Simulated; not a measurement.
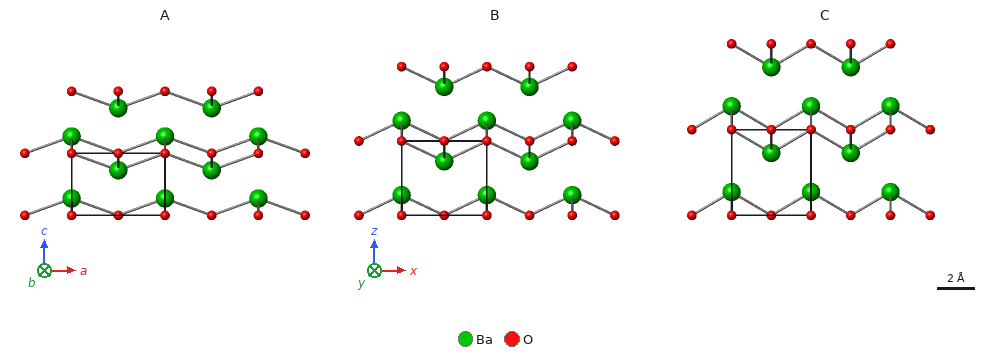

Frames of a one-coordinate scan of solid BaO (P4/nmm). x, y and z are the Cartesian axes of the input. The picture is a ball-and-stick view of the cell of the calculation, repeated 2 × 1 × 2 with one cell outlined, seen along the b axis.

Level of theory: DFT PBE, scalar-relativistic, plane waves, PAW. Settings: plane-wave cutoff 420 eV; k-point mesh 6 × 6 × 6; occupations gaussian; smearing width 0.05 eV; no spin polarisation. Energies (free energies at the smearing named) are counted from the cell as listed in its source, which wasn't relaxed.

**Which coordinate changes from frame to frame?**

The ratio of the cell's length along z to its lengths across, counted as 1 for the reference, is changed at fixed volume (a c/a path), with the atoms kept at their fractional coordinates. In the frames the relative ratio is 0.80 (A), 1.05 (B), 1.30 (C). Their energies are 211.4 meV/atom, 2.4 meV/atom, 144.3 meV/atom.

Time and hardware: 9 of the runs behind this (PBE single point; inputs of 4 atoms) took 8.1 to 9.3 s of wall time each (median 8.3 s), on one thread (processor not recorded). The program was a development build.
